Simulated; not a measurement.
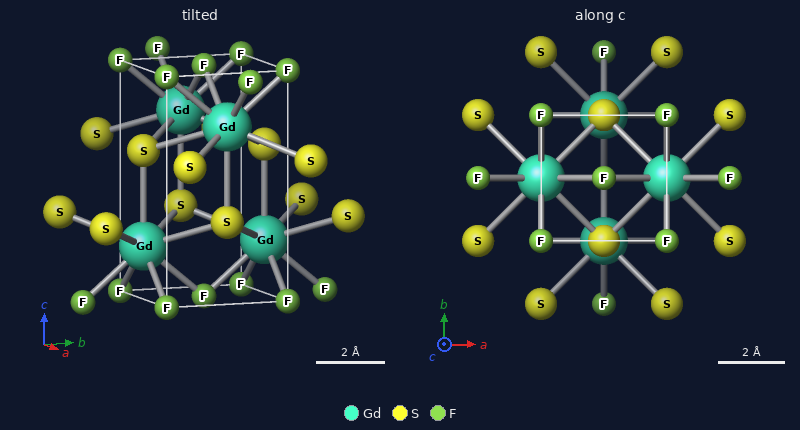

Crystal structure, ball-and-stick style, seen slightly off an axis and along the c axis. The lines enclose the conventional unit cell; boundary atoms appear with their images. Some neighbours outside the box are added.

Cell: a = 3.84 Å, b = 3.84 Å, c = 6.91 Å, α = 90.00°, β = 90.00°, γ = 90.00°.

The composition is GdSF.

State the space group and its number.

P4/nmm (No. 129), with Gd on 2c, S on 2c and F on 2a.

Name the structure type.

PbFCl type.

Describe the connectivity.

The bonds build a three-dimensional framework.

The initial geometry was a structure as deposited in the Crystallography Open Database. It was relaxed at fixed volume with DFT PBE, spin-orbit coupling, plane waves, PAW.

Timing: the PBE fixed-volume relaxation with spin-orbit coupling behind this (6 atoms in its input) took 3.5 min (wall time) on 4 threads of Arm Neoverse V1, with a peak memory of 1.3 GiB. The host was shared with other jobs. The program was a development build.
